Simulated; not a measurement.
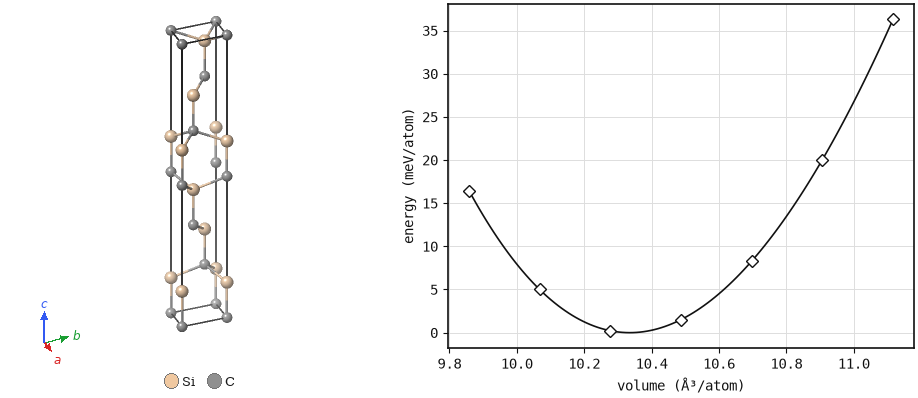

Plotted: energy against volume for SiC, space group P6_3mc (No. 186). The conventional cell is drawn beside the plot.

Cell as given: a = 3.095 Å, b = 3.095 Å, c = 15.170 Å, α = 90.00°, β = 90.00°, γ = 120.00°; 12 atoms.

Calculation: plane-wave DFT, no spin polarisation; energies at scaled volumes of the given cell, shape and fractions fixed, counted from the fit's minimum, third-order Birch-Murnaghan fit. Level: PBEsol.

- k mesh: 10×10×2
- occupations: Fermi–Dirac
- smearing width: 0.05 eV
- potentials: built-in PAW
- wave cutoff: 420 eV
- density cutoff: 1680 eV

This calculation gives: equilibrium volume 10.34 Å³/atom and bulk modulus 222 GPa.

Now the level changes from PBEsol to BLYP. Predict the effect.

The equilibrium volume rises from 10.34 to 10.73 Å³/atom (+3.8 %) and the bulk modulus falls from 222 to 198 GPa (−11 %).

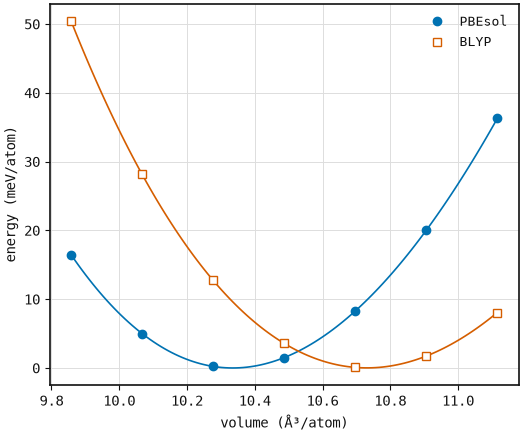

The two results together.

For PBEsol, limits of the calculation: the atomic fractions, and in a volume scan the shape, are frozen while scaling, which makes layered, chain and framework solids too stiff.

For BLYP, limits of the calculation: the functional was run on potentials made for another functional; the atomic fractions, and in a volume scan the shape, are frozen while scaling, which makes layered, chain and framework solids too stiff.

V0 and the bulk modulus come from third-order Birch–Murnaghan fits.

Wall time of the runs with 12 atoms in the input: BLYP single point (7 runs), 11 to 16 s each; PBEsol single point (7 runs), 13 to 18 s each; BLYP equation of state, 89 s; PBEsol equation of state, 98 s. They ran on 2 threads of Intel Xeon at 2.5 GHz (Skylake/Cascade Lake). Each time covers all that its run computed. The hosts were shared with other jobs. The program was a development build.
